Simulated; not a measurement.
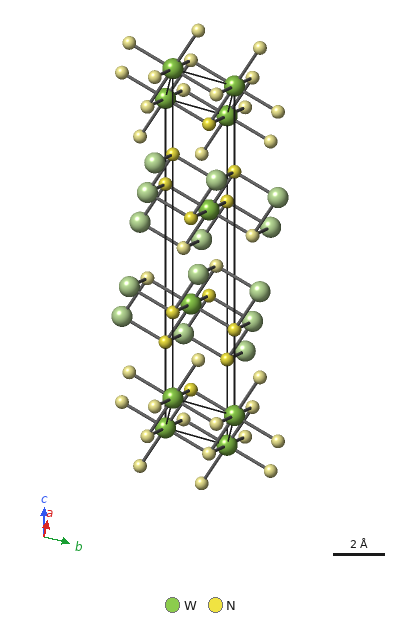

*The input geometry (ball-and-stick view of the cell 3 times as large as that of the calculation, set on its symmetry axes, seen at an oblique angle; neighbours outside the cell are drawn fainter).*

**WN2: geometry relaxation (part 1 of 3)**

The run: geometry relaxation of WN2 (R-3m, 3 atoms in the cell). Method and program: DFT PBEsol+D3(BJ), scalar-relativistic, plane waves, PAW, no spin polarisation.

The structure derives from an entry of the Crystallography Open Database. It belongs to a series of runs on one base structure; here: relaxed under PBEsol.

## Log
```
basis.fft_grid_basis auto: the FFT boxes are laid along the combinations [[1, -1, 0], [0, 1, 0], [0, -1, 1]] of the cell's own vectors, 3.006, 5.048 and 3.006 Å long. The dense box has 24×36×24 points. Along the cell's own vectors, as sized, it would have 36×36×36, 2.25 times as many. Of the 12 symmetry operations that the crystal satisfies within crystal.symmetry.tolerance (time reversal apart; of a slab, those that keep its plane) the dense box along the cell's own vectors carries 12, and the one as laid loses 8 of those. basis.fft_grid_basis: typed keeps the cell's own vectors: state it where this run's energies or levels are differenced outside the engine with another run's, or held beside a run that keeps those vectors. Those combinations have planes normal to reciprocal vector 3, as the cell's own vectors have. Each planar average written beside output.write_density, output.write_potential has a row for each plane of the box: 24. The volumetric files lie along those combinations, not along the cell's own vectors: a cube or XSF file states them, and fields.json those of NumPy files.
Engine: dft, x86_64-unknown-linux-gnu
Pseudopotentials: kind: paw
Pseudopotential: W, paw, valence charge 14, recommended cutoff 420 eV (normal), W.paw
Pseudopotential: N, paw, valence charge 5, recommended cutoff 420 eV (normal), N.paw
Functional definition: PBEsol
  exchange = pbesol_x
  correlation = pbesol_c
Crystal: 3 atoms, lattice volume = 37.095 Å³
Basis set: ecut = 420 eV, 693 PW (Γ), FFT grids on a1−a2, a2, −a2+a3, exchange–correlation on 48×72×48 points (8 copies of the dense FFT grid, shifted against one another)
Bands: 16, of which v1, the nominal top of the filled ones, is band 12 counted from 1 (11 counted from 0)
Symmetry: 12 space group operations
Space group: R-3m (ITA 166), of the structure as read, at distance tolerance 3.3e-5 Å
k-points: 189 of 1728
Non-local potential: W, projectors of the file, l = 0: 3, l = 1: 2, l = 2: 2, l = 3: 1
Non-local potential: N, projectors of the file, l = 0: 2, l = 1: 2, l = 2: 1
PAW form: soft (Blöchl's): semilocal exchange-correlation on the pseudo side does not see the compensation charge
PAW frozen core: W, regenerated for the run's functional, and the local potential with it (the file was generated under x = pbe(κ = 0.804, μ = 0.2195149727645171), c = pbe(β = 0.06672455060314922))
PAW frozen core: N, regenerated for the run's functional, and the local potential with it (the file was generated under x = pbe(κ = 0.804, μ = 0.2195149727645171), c = pbe(β = 0.06672455060314922))
PAW one-centre angular grid: W, 590 points (default); XC on 64 Gauss nodes
PAW one-centre angular grid: N, 110 points (default); XC on 64 Gauss nodes
Initial density: superposition of atomic densities (neutral atoms: chi_scale 0, normalization atom), corrected by the library's trained network
Initial wavefunctions: pseudopotential atomic-orbital guess
Functional: x = pbesol(κ = 0.804, μ = 0.12345679012345678), c = pbesol(β = 0.046)
SCF iter   1: F=—  HF=-11014.093275 eV  |F-HF|=—  |Δ(HF+E_count)|=         —  Δρ=1.67e-2  dr2=8.02e-2  ethr=1.77e-3  ⟨swp⟩=6.1  Hψ=17210  notcnv=0
preconditioner: auto → LDOS  [metal: Δε(μ)=0.008 eV  Ē_g=9.717 eV  σ=0.010 eV  W_gap=0.38  n_scr=8 (ndim 8)  ℏωp=24.4 eV  f_vac=0.062  D(μ)=1.02/eV (n_scr^D=2)  β→1.0]
SCF iter   2: F=—  HF=-11014.078315 eV  |F-HF|=—  |Δ(HF+E_count)|=   1.50e-2  Δρ=9.61e-3  dr2=2.53e-2  ethr=3.34e-4  ⟨swp⟩=2.4  Hψ=6778  notcnv=0
preconditioner: auto → none  [insulator: Δε(μ)=0.156 eV  Ē_g=9.773 eV  σ=0.010 eV  W_gap=1.00  n_scr=8 (ndim 8)  ℏωp=24.4 eV  f_vac=0.053  D(μ)=0.00/eV (n_scr^D=0)  ε∞_Penn≈7.2  β→0.5]
SCF iter   3: F=—  HF=-11014.072762 eV  |F-HF|=—  |Δ(HF+E_count)|=   5.55e-3  Δρ=2.03e-3  dr2=1.89e-3  ethr=1.05e-4  ⟨swp⟩=2.0  Hψ=5254  notcnv=0
SCF iter   4: F=—  HF=-11014.072574 eV  |F-HF|=—  |Δ(HF+E_count)|=   1.88e-4  Δρ=9.17e-4  dr2=3.11e-4  ethr=7.89e-6  ⟨swp⟩=2.0  Hψ=4819  notcnv=0
SCF iter   5: F=—  HF=-11014.072576 eV  |F-HF|=—  |Δ(HF+E_count)|=   1.82e-6  Δρ=3.51e-4  dr2=3.50e-5  ethr=1.30e-6  ⟨swp⟩=1.7  Hψ=3309  notcnv=0
SCF iter   6: F=—  HF=-11014.072582 eV  |F-HF|=—  |Δ(HF+E_count)|=   6.38e-6  Δρ=6.33e-5  dr2=7.36e-7  ethr=1.46e-7  ⟨swp⟩=2.1  Hψ=3999  notcnv=0
SCF iter   7: F=-11014.072583 eV  HF=-11014.072583 eV  |F-HF|=1.69e-8  |Δ(HF+E_count)|=   8.01e-7  Δρ=1.02e-5  dr2=3.26e-8  ethr=4.17e-10  ⟨swp⟩=11.9  Hψ=24954  notcnv=0
SCF 1 converged in 7 iterations: F = -11014.072583 eV  dr2 = 3.26e-8
  greatest PAW one-centre occupation: 1.000 electrons in one spin orbital (limit 2), on the W atom at site 0 (counted from 0), in its partial waves of l = 0
relax step   1: F+E_penalty+E_count = -11014.07258303 eV  Δ(F+E_penalty+E_count) = +0.000e0 eV  max|allowed force component| = 2.950e-1 eV/Å  Δτ_max = 0.0000 Å  P = -5.994 GPa  Ω = 37.095 Å³  (7 SCF iters, dr2 threshold 1.00e-7 eV, accepted)
Crystal: 3 atoms, lattice volume = 35.028 Å³
Basis set: ecut = 420 eV, 675 PW (Γ), FFT grids on a1−a2, a2, −a2+a3, exchange–correlation on 48×72×48 points (8 copies of the dense FFT grid, shifted against one another)
Initial density: handed on by an earlier stage of this run
Initial wavefunctions: those handed on with the density
iter 1 solved again at ethr=1.19e-4 eV; its pass at ethr=3.10e-3 eV (dr2=2.85e-2 eV) is discarded
SCF iter   1: F=—  HF=-11014.096592 eV  |F-HF|=—  |Δ(HF+E_count)|=         —  Δρ=9.14e-3  dr2=2.96e-2  ethr=1.19e-4  ⟨swp⟩=1.2  Hψ=22916  notcnv=0
preconditioner: auto → none  [insulator: Δε(μ)=0.142 eV  Ē_g=10.014 eV  σ=0.010 eV  W_gap=1.00  n_scr=8 (ndim 8)  ℏωp=25.1 eV  f_vac=0.031  D(μ)=0.00/eV (n_scr^D=0)  ε∞_Penn≈7.3]
SCF iter   2: F=—  HF=-11014.099851 eV  |F-HF|=—  |Δ(HF+E_count)|=   3.26e-3  Δρ=1.11e-2  dr2=5.91e-2  ethr=1.19e-4  ⟨swp⟩=2.1  Hψ=5322  notcnv=0
preconditioner: auto → LDOS  [metal: Δε(μ)=0.003 eV  Ē_g=9.928 eV  σ=0.010 eV  W_gap=0.17  n_scr=8 (ndim 8)  ℏωp=25.1 eV  f_vac=0.034  D(μ)=1.52/eV (n_scr^D=16)  β→1.0]
SCF iter   3: F=—  HF=-11014.091011 eV  |F-HF|=—  |Δ(HF+E_count)|=   8.84e-3  Δρ=1.53e-3  dr2=5.84e-4  ethr=1.19e-4  ⟨swp⟩=2.0  Hψ=4713  notcnv=0
SCF iter   4: F=—  HF=-11014.091046 eV  |F-HF|=—  |Δ(HF+E_count)|=   3.49e-5  Δρ=3.53e-4  dr2=4.64e-5  ethr=2.43e-6  ⟨swp⟩=2.3  Hψ=5422  notcnv=0
SCF iter   5: F=—  HF=-11014.091045 eV  |F-HF|=—  |Δ(HF+E_count)|=   7.03e-7  Δρ=7.04e-5  dr2=1.35e-6  ethr=1.94e-7  ⟨swp⟩=2.8  Hψ=4829  notcnv=0
SCF iter   6: F=-11014.091045 eV  HF=-11014.091045 eV  |F-HF|=3.24e-8  |Δ(HF+E_count)|=  5.75e-10  Δρ=1.18e-5  dr2=4.48e-8  ethr=1.25e-9  ⟨swp⟩=12.1  Hψ=24905  notcnv=0
SCF 2 converged in 6 iterations: F = -11014.091045 eV  dr2 = 4.48e-8
relax step   2: F+E_penalty+E_count = -11014.09104525 eV  Δ(F+E_penalty+E_count) = -1.846e-2 eV  max|allowed force component| = 1.133e-1 eV/Å  Δτ_max = 0.0415 Å  P = +2.124 GPa  Ω = 35.028 Å³  energy of the carried Pulay correction = +6.957e-3 eV  (6 SCF iters, dr2 threshold 3.00e-7 eV, accepted)
Crystal: 3 atoms, lattice volume = 35.742 Å³
iter 1 solved again at ethr=1.04e-5 eV; its pass at ethr=3.10e-3 eV (dr2=2.49e-3 eV) is discarded
SCF iter   1: F=—  HF=-11014.095191 eV  |F-HF|=—  |Δ(HF+E_count)|=         —  Δρ=2.56e-3  dr2=2.14e-3  ethr=1.04e-5  ⟨swp⟩=2.1  Hψ=22735  notcnv=0
preconditioner: auto → none  [insulator: Δε(μ)=0.047 eV  Ē_g=9.908 eV  σ=0.010 eV  W_gap=1.00  n_scr=8 (ndim 8)  ℏωp=24.8 eV  f_vac=0.044  D(μ)=0.00/eV (n_scr^D=0)  ε∞_Penn≈7.3]
SCF iter   2: F=—  HF=-11014.095385 eV  |F-HF|=—  |Δ(HF+E_count)|=   1.95e-4  Δρ=2.50e-3  dr2=2.95e-3  ethr=8.92e-6  ⟨swp⟩=2.0  Hψ=5287  notcnv=0
SCF iter   3: F=—  HF=-11014.094873 eV  |F-HF|=—  |Δ(HF+E_count)|=   5.13e-4  Δρ=8.35e-4  dr2=1.61e-4  ethr=8.92e-6  ⟨swp⟩=2.0  Hψ=4884  notcnv=0
SCF iter   4: F=—  HF=-11014.094877 eV  |F-HF|=—  |Δ(HF+E_count)|=   4.78e-6  Δρ=2.12e-4  dr2=6.06e-6  ethr=6.73e-7  ⟨swp⟩=2.5  Hψ=4578  notcnv=0
SCF iter   5: F=-11014.094881 eV  HF=-11014.094881 eV  |F-HF|=6.04e-8  |Δ(HF+E_count)|=   3.53e-6  Δρ=2.42e-5  dr2=8.63e-8  ethr=1.25e-9  ⟨swp⟩=10.0  Hψ=25126  notcnv=0
SCF 3 converged in 5 iterations: F = -11014.094881 eV  dr2 = 8.63e-8
relax step   3: F+E_penalty+E_count = -11014.09488099 eV  Δ(F+E_penalty+E_count) = -3.836e-3 eV  max|allowed force component| = 4.700e-2 eV/Å  Δτ_max = 0.0198 Å  P = -0.356 GPa  Ω = 35.742 Å³  energy of the carried Pulay correction = +4.508e-3 eV  (5 SCF iters, dr2 threshold 3.00e-7 eV, accepted)
Crystal: 3 atoms, lattice volume = 35.640 Å³
iter 1 solved again at ethr=1.42e-6 eV; its pass at ethr=3.10e-3 eV (dr2=3.42e-4 eV) is discarded
SCF iter   1: F=—  HF=-11014.095499 eV  |F-HF|=—  |Δ(HF+E_count)|=         —  Δρ=8.29e-4  dr2=2.81e-4  ethr=1.42e-6  ⟨swp⟩=2.1  Hψ=22705  notcnv=0
preconditioner: auto → none  [insulator: Δε(μ)=0.066 eV  Ē_g=9.922 eV  σ=0.010 eV  W_gap=1.00  n_scr=8 (ndim 8)  ℏωp=24.9 eV  f_vac=0.040  D(μ)=0.00/eV (n_scr^D=0)  ε∞_Penn≈7.3]
SCF iter   2: F=—  HF=-11014.095545 eV  |F-HF|=—  |Δ(HF+E_count)|=   4.59e-5  Δρ=1.04e-3  dr2=5.32e-4  ethr=1.17e-6  ⟨swp⟩=2.0  Hψ=5284  notcnv=0
SCF iter   3: F=—  HF=-11014.095449 eV  |F-HF|=—  |Δ(HF+E_count)|=   9.61e-5  Δρ=1.35e-4  dr2=4.84e-6  ethr=1.17e-6  ⟨swp⟩=2.0  Hψ=4928  notcnv=0
SCF iter   4: F=-11014.095449 eV  HF=-11014.095449 eV  |F-HF|=4.54e-8  |Δ(HF+E_count)|=   4.12e-7  Δρ=4.03e-5  dr2=2.46e-7  ethr=1.25e-9  ⟨swp⟩=9.3  Hψ=23684  notcnv=0
SCF 4 converged in 4 iterations: F = -11014.095449 eV  dr2 = 2.46e-7
relax step   4: F+E_penalty+E_count = -11014.09544927 eV  Δ(F+E_penalty+E_count) = -5.683e-4 eV  max|allowed force component| = 1.647e-2 eV/Å  Δτ_max = 0.0016 Å  P = -0.137 GPa  Ω = 35.640 Å³  energy of the carried Pulay correction = +4.858e-3 eV  (4 SCF iters, dr2 threshold 3.00e-7 eV, accepted)
Crystal: 3 atoms, lattice volume = 35.616 Å³
iter 1 solved again at ethr=1.47e-7 eV; its pass at ethr=3.10e-3 eV (dr2=3.53e-5 eV) is discarded
SCF iter   1: F=—  HF=-11014.095552 eV  |F-HF|=—  |Δ(HF+E_count)|=         —  Δρ=3.00e-4  dr2=3.14e-5  ethr=1.47e-7  ⟨swp⟩=2.0  Hψ=21494  notcnv=0
preconditioner: auto → none  [insulator: Δε(μ)=0.059 eV  Ē_g=9.925 eV  σ=0.010 eV  W_gap=1.00  n_scr=8 (ndim 8)  ℏωp=24.9 eV  f_vac=0.040  D(μ)=0.00/eV (n_scr^D=0)  ε∞_Penn≈7.3]
SCF iter   2: F=—  HF=-11014.095552 eV  |F-HF|=—  |Δ(HF+E_count)|=   6.31e-8  Δρ=2.96e-4  dr2=4.06e-5  ethr=1.31e-7  ⟨swp⟩=2.0  Hψ=4536  notcnv=0
SCF iter   3: F=—  HF=-11014.095545 eV  |F-HF|=—  |Δ(HF+E_count)|=   6.89e-6  Δρ=7.24e-5  dr2=2.62e-6  ethr=1.31e-7  ⟨swp⟩=2.0  Hψ=4207  notcnv=0
SCF iter   4: F=—  HF=-11014.095545 eV  |F-HF|=—  |Δ(HF+E_count)|=   3.34e-7  Δρ=2.33e-5  dr2=1.07e-7  ethr=1.09e-8  ⟨swp⟩=2.1  Hψ=3564  notcnv=0
SCF iter   5: F=-11014.095545 eV  HF=-11014.095545 eV  |F-HF|=8.00e-11  |Δ(HF+E_count)|=   2.84e-8  Δρ=2.98e-6  dr2=1.87e-9  ethr=4.26e-10  ⟨swp⟩=9.6  Hψ=19272  notcnv=0
SCF 5 converged in 5 iterations: F = -11014.095545 eV  dr2 = 1.87e-9
relax step   5: F+E_penalty+E_count = -11014.09554509 eV  Δ(F+E_penalty+E_count) = -9.582e-5 eV  max|allowed force component| = 7.941e-3 eV/Å  Δτ_max = 0.0004 Å  P = +0.058 GPa  Ω = 35.616 Å³  energy of the carried Pulay correction = +4.938e-3 eV  (5 SCF iters, dr2 threshold 1.02e-7 eV, accepted)
Crystal: 3 atoms, lattice volume = 35.605 Å³
iter 1 solved again at ethr=1.00e-8 eV; its pass at ethr=3.10e-3 eV (dr2=2.41e-6 eV) is discarded
SCF iter   1: F=—  HF=-11014.095587 eV  |F-HF|=—  |Δ(HF+E_count)|=         —  Δρ=7.36e-5  dr2=2.27e-6  ethr=1.00e-8  ⟨swp⟩=2.9  Hψ=21685  notcnv=0
preconditioner: auto → none  [insulator: Δε(μ)=0.054 eV  Ē_g=9.922 eV  σ=0.010 eV  W_gap=1.00  n_scr=8 (ndim 8)  ℏωp=24.9 eV  f_vac=0.040  D(μ)=0.00/eV (n_scr^D=0)  ε∞_Penn≈7.3]
SCF iter   2: F=—  HF=-11014.095586 eV  |F-HF|=—  |Δ(HF+E_count)|=   6.25e-7  Δρ=6.76e-5  dr2=2.21e-6  ethr=9.44e-9  ⟨swp⟩=2.0  Hψ=4168  notcnv=0
SCF iter   3: F=—  HF=-11014.095586 eV  |F-HF|=—  |Δ(HF+E_count)|=   3.58e-7  Δρ=2.61e-5  dr2=2.31e-7  ethr=9.20e-9  ⟨swp⟩=2.3  Hψ=4187  notcnv=0
SCF iter   4: F=—  HF=-11014.095586 eV  |F-HF|=—  |Δ(HF+E_count)|=   1.53e-8  Δρ=1.06e-5  dr2=2.01e-8  ethr=9.61e-10  ⟨swp⟩=2.0  Hψ=3631  notcnv=0
SCF iter   5: F=-11014.095586 eV  HF=-11014.095586 eV  |F-HF|=2.46e-10  |Δ(HF+E_count)|=   6.32e-9  Δρ=1.47e-6  dr2=2.76e-10  ethr=4.30e-11  ⟨swp⟩=9.0  Hψ=18007  notcnv=0
SCF 6 converged in 5 iterations: F = -11014.095586 eV  dr2 = 2.76e-10
relax step   6: F+E_penalty+E_count = -11014.09558611 eV  Δ(F+E_penalty+E_count) = -4.102e-5 eV  max|allowed force component| = 1.625e-4 eV/Å  Δτ_max = 0.0006 Å  P = +0.001 GPa  Ω = 35.605 Å³  energy of the carried Pulay correction = +4.976e-3 eV  (5 SCF iters, dr2 threshold 1.03e-8 eV, accepted)
Basis set: ecut = 420 eV, 675 PW (Γ), FFT grids on a1−a2, a2, −a2+a3, exchange–correlation on 40×72×40 points (8 copies of the dense FFT grid, shifted against one another)
Initial wavefunctions: pseudopotential atomic-orbital guess (no wavefunctions were taken with the density)
iter 1 solved again at ethr=1.26e-7 eV; its pass at ethr=3.10e-3 eV (dr2=3.02e-5 eV) is discarded
SCF iter   1: F=—  HF=-11014.091558 eV  |F-HF|=—  |Δ(HF+E_count)|=         —  Δρ=2.26e-4  dr2=2.86e-6  ethr=1.26e-7  ⟨swp⟩=3.5  Hψ=26187  notcnv=0
preconditioner: auto → none  [insulator: Δε(μ)=0.053 eV  Ē_g=9.922 eV  σ=0.010 eV  W_gap=1.00  n_scr=8 (ndim 8)  ℏωp=24.9 eV  f_vac=0.041  D(μ)=0.00/eV (n_scr^D=0)  ε∞_Penn≈7.3]
SCF iter   2: F=—  HF=-11014.091556 eV  |F-HF|=—  |Δ(HF+E_count)|=   1.57e-6  Δρ=1.25e-4  dr2=2.75e-6  ethr=1.19e-8  ⟨swp⟩=2.0  Hψ=4536  notcnv=0
SCF iter   3: F=—  HF=-11014.091558 eV  |F-HF|=—  |Δ(HF+E_count)|=   1.85e-6  Δρ=8.80e-5  dr2=2.10e-6  ethr=1.15e-8  ⟨swp⟩=2.0  Hψ=4414  notcnv=0
SCF iter   4: F=—  HF=-11014.091558 eV  |F-HF|=—  |Δ(HF+E_count)|=   6.77e-8  Δρ=1.17e-5  dr2=1.08e-8  ethr=8.74e-9  ⟨swp⟩=2.6  Hψ=4395  notcnv=0
SCF iter   5: F=—  HF=-11014.091558 eV  |F-HF|=—  |Δ(HF+E_count)|=   1.88e-8  Δρ=2.91e-6  dr2=8.80e-10  ethr=4.51e-11  ⟨swp⟩=2.4  Hψ=5313  notcnv=0
SCF iter   6: F=—  HF=-11014.091558 eV  |F-HF|=—  |Δ(HF+E_count)|=  5.09e-10  Δρ=4.50e-7  dr2=6.06e-11  ethr=3.66e-12  ⟨swp⟩=2.5  Hψ=4733  notcnv=0
SCF iter   7: F=-11014.091558 eV  HF=-11014.091558 eV  |F-HF|=9.09e-12  |Δ(HF+E_count)|=  1.09e-11  Δρ=6.10e-8  dr2=5.82e-13  ethr=1.00e-12  ⟨swp⟩=6.0  Hψ=15463  notcnv=0
SCF 7 converged in 7 iterations: F = -11014.091558 eV  dr2 = 5.82e-13
relax step   7: F+E_penalty+E_count = -11014.09155819 eV  Δ(F+E_penalty+E_count) = +4.028e-3 eV  max|allowed force component| = 3.271e-4 eV/Å  Δτ_max = 0.0000 Å  P = -0.175 GPa  Ω = 35.605 Å³  stress off target by 2.31e-1 GPa  SCF on the basis re-selected at this cell (its energy is not comparable with the rows above)  (7 SCF iters)
basis re-selected at this cell: Δ(F+E_penalty+E_count) = +4.028e-3 eV, ΔP = -0.176 GPa vs the last step (what re-selecting the basis moved, of the pressure what is left beyond the Pulay correction that the steps carried, after the strain that the cell walked since its last selection, with what the two solves' SCF thresholds leave and, on support functions, any second-order correction that the steps lacked; it is no measure of the basis error at this ecutwfc). The dense FFT grid was sized anew with the basis: this SCF ran on 20×36×20 points, the steps before it on 24×36×24, so part of this shift can come from that change (see relax.cell in the input reference). This SCF's stress stands 2.31e-1 GPa from its target on what of the cell is left free (relax.cell.stress_tol is 1.00e-2 GPa) and its largest allowed force component is 3.27e-4 eV/Å (relax.f_tol is 1.00e-3 eV/Å): not within both, so this SCF does not close the relaxation
Crystal: 3 atoms, lattice volume = 35.467 Å³
iter 1 solved again at ethr=1.37e-6 eV; its pass at ethr=3.10e-3 eV (dr2=3.29e-4 eV) is discarded
SCF iter   1: F=—  HF=-11014.092165 eV  |F-HF|=—  |Δ(HF+E_count)|=         —  Δρ=8.00e-4  dr2=2.70e-4  ethr=1.37e-6  ⟨swp⟩=2.0  Hψ=22611  notcnv=0
preconditioner: auto → none  [insulator: Δε(μ)=0.050 eV  Ē_g=9.929 eV  σ=0.010 eV  W_gap=1.00  n_scr=8 (ndim 8)  ℏωp=24.9 eV  f_vac=0.038  D(μ)=0.00/eV (n_scr^D=0)  ε∞_Penn≈7.3]
SCF iter   2: F=—  HF=-11014.092215 eV  |F-HF|=—  |Δ(HF+E_count)|=   4.96e-5  Δρ=1.03e-3  dr2=5.18e-4  ethr=1.13e-6  ⟨swp⟩=2.0  Hψ=5285  notcnv=0
SCF iter   3: F=—  HF=-11014.092124 eV  |F-HF|=—  |Δ(HF+E_count)|=   9.05e-5  Δρ=2.81e-4  dr2=2.55e-5  ethr=1.13e-6  ⟨swp⟩=2.5  Hψ=4177  notcnv=0
SCF iter   4: F=—  HF=-11014.092118 eV  |F-HF|=—  |Δ(HF+E_count)|=   6.25e-6  Δρ=3.04e-5  dr2=1.30e-7  ethr=5.58e-10  ⟨swp⟩=10.3  Hψ=27176  notcnv=0
SCF iter   5: F=-11014.092118 eV  HF=-11014.092118 eV  |F-HF|=6.11e-10  |Δ(HF+E_count)|=   6.65e-8  Δρ=6.22e-6  dr2=8.48e-9  ethr=5.43e-10  ⟨swp⟩=7.9  Hψ=21026  notcnv=0
SCF 8 converged in 5 iterations: F = -11014.092118 eV  dr2 = 8.48e-9
relax step   8: F+E_penalty+E_count = -11014.09211783 eV  Δ(F+E_penalty+E_count) = -5.596e-4 eV  max|allowed force component| = 8.063e-4 eV/Å  Δτ_max = 0.0037 Å  P = +0.008 GPa  Ω = 35.467 Å³  energy of the carried Pulay correction = +4.666e-4 eV  (5 SCF iters, dr2 threshold 1.34e-7 eV, accepted)
Crystal: 3 atoms, lattice volume = 35.474 Å³
iter 1 solved again at ethr=6.31e-9 eV; its pass at ethr=3.10e-3 eV (dr2=1.51e-6 eV) is discarded
SCF iter   1: F=—  HF=-11014.092098 eV  |F-HF|=—  |Δ(HF+E_count)|=         —  Δρ=5.45e-5  dr2=1.26e-6  ethr=6.31e-9  ⟨swp⟩=2.7  Hψ=21547  notcnv=0
preconditioner: auto → none  [insulator: Δε(μ)=0.041 eV  Ē_g=9.926 eV  σ=0.010 eV  W_gap=1.00  n_scr=8 (ndim 8)  ℏωp=24.9 eV  f_vac=0.038  D(μ)=0.01/eV (n_scr^D=0)  ε∞_Penn≈7.3]
SCF iter   2: F=—  HF=-11014.092094 eV  |F-HF|=—  |Δ(HF+E_count)|=   4.08e-6  Δρ=7.07e-5  dr2=2.46e-6  ethr=5.25e-9  ⟨swp⟩=2.0  Hψ=4530  notcnv=0
SCF iter   3: F=—  HF=-11014.092094 eV  |F-HF|=—  |Δ(HF+E_count)|=   4.48e-7  Δρ=8.49e-6  dr2=1.58e-8  ethr=5.25e-9  ⟨swp⟩=2.1  Hψ=4309  notcnv=0
SCF iter   4: F=-11014.092094 eV  HF=-11014.092094 eV  |F-HF|=1.67e-10  |Δ(HF+E_count)|=   1.72e-9  Δρ=2.09e-6  dr2=8.09e-10  ethr=5.85e-12  ⟨swp⟩=7.0  Hψ=19495  notcnv=0
SCF 9 converged in 4 iterations: F = -11014.092094 eV  dr2 = 8.09e-10
relax step   9: F+E_penalty+E_count = -11014.09209358 eV  Δ(F+E_penalty+E_count) = +2.426e-5 eV  max|allowed force component| = 6.000e-5 eV/Å  Δτ_max = 0.0002 Å  P = +0.000 GPa  Ω = 35.474 Å³  energy of the carried Pulay correction = +4.418e-4 eV  (4 SCF iters, dr2 threshold 1.40e-9 eV, accepted)
iter 1 solved again at ethr=9.92e-8 eV; its pass at ethr=3.10e-3 eV (dr2=2.38e-5 eV) is discarded
```

The PBEsol+D3(BJ) cell relaxation behind this (3 atoms in its input) took 57 s of wall time on one thread of Intel Xeon Platinum 8488C (Sapphire Rapids), with a peak memory of 0.47 GiB. Command: `dft run input.yaml --threads 1 --pin off --max-ram 3072MiB --backend cpu --events-out ev --progress --plain --runs-dir out`. The host was shared with other jobs. The program was a development build.
